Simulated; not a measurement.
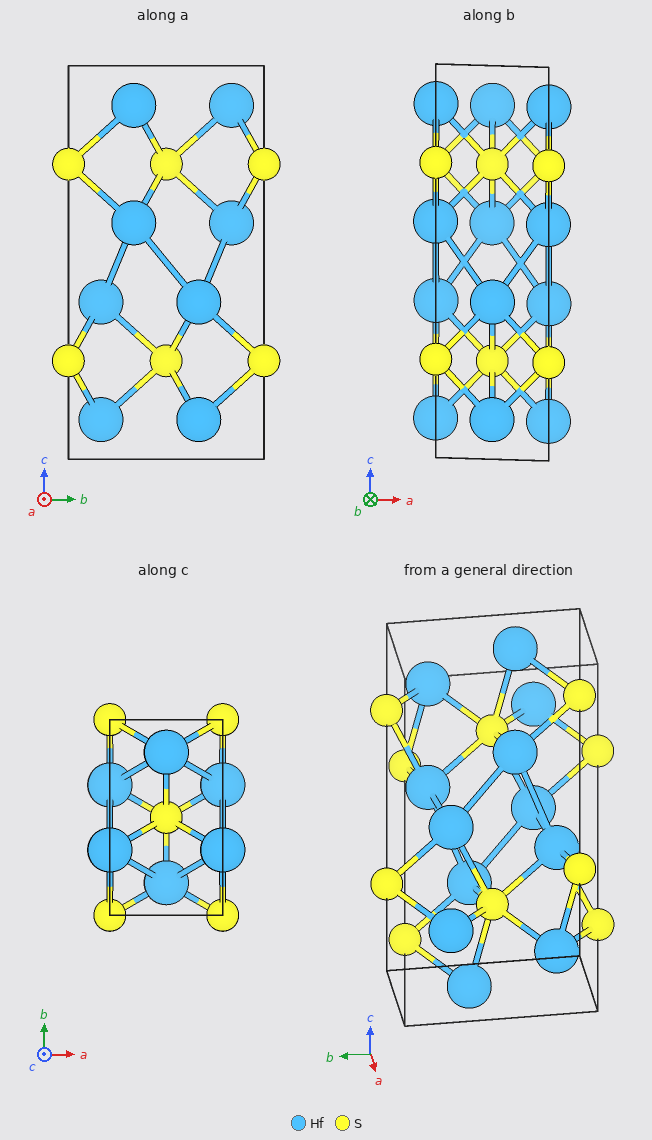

The figure gives a ball-and-stick picture of the atoms, viewed along the a axis, along the b axis, along the c axis and from a general direction. The wireframe shows the conventional unit cell.

> Work out the formula from the picture.

Hf2S. The cell holds 8 Hf, 4 S, counting shared atoms by their share.

> State the lattice type.

Base-centred monoclinic.

> What space-group symmetry does the structure have?

C2/c (No. 15), with Hf on 8f and S on 4e.

> How many neighbours does S have, and of what kind?

Each S has six Hf in a trigonal prismatic arrangement.

The model was built from a structure listed in the Materials Project. The cell was then strained or its atoms displaced on purpose. The atoms were relaxed in a fixed cell with the program, DFT PBE, scalar-relativistic, plane waves, PAW.

Cost: the PBE relaxation behind this (6 atoms in its input) took 3.1 min of wall time on one thread of Arm Neoverse V2, with a peak memory of 1 GiB. The host was shared with other jobs. The program was a development build.
